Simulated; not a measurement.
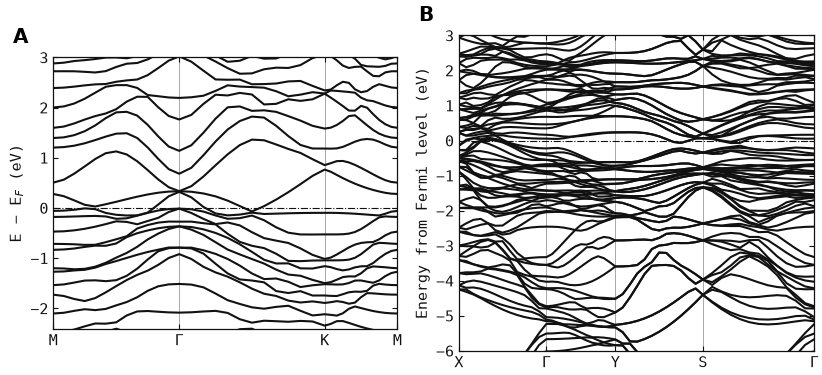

Two computed band structures (energies from the Fermi level, put mid-gap where there is a gap).

Q: Match each plot to its system.
1. a (001) slab cut from Na₃Bi (P6_3/mmc), ended by Na above and NaBi below, 16 atoms in the cell; PBEsol, the program
2. a (100) slab cut from Hf₂Si (I4/mcm), ended by Hf planes, 24 atoms in the cell; PBE, the program

A: A is 1 (Na₃Bi: metal, path M–Γ–K–M); B is 2 (Hf₂Si: metal, path X–Γ–Y–S–Γ).

Timing: of two timed runs behind this, the shorter needed 4.3 min of wall time and the longer 13 min, on 4 to 8 threads of Arm Neoverse V2 or Intel Xeon at 2.5 GHz (Skylake/Cascade Lake). Shared hosts; development build.
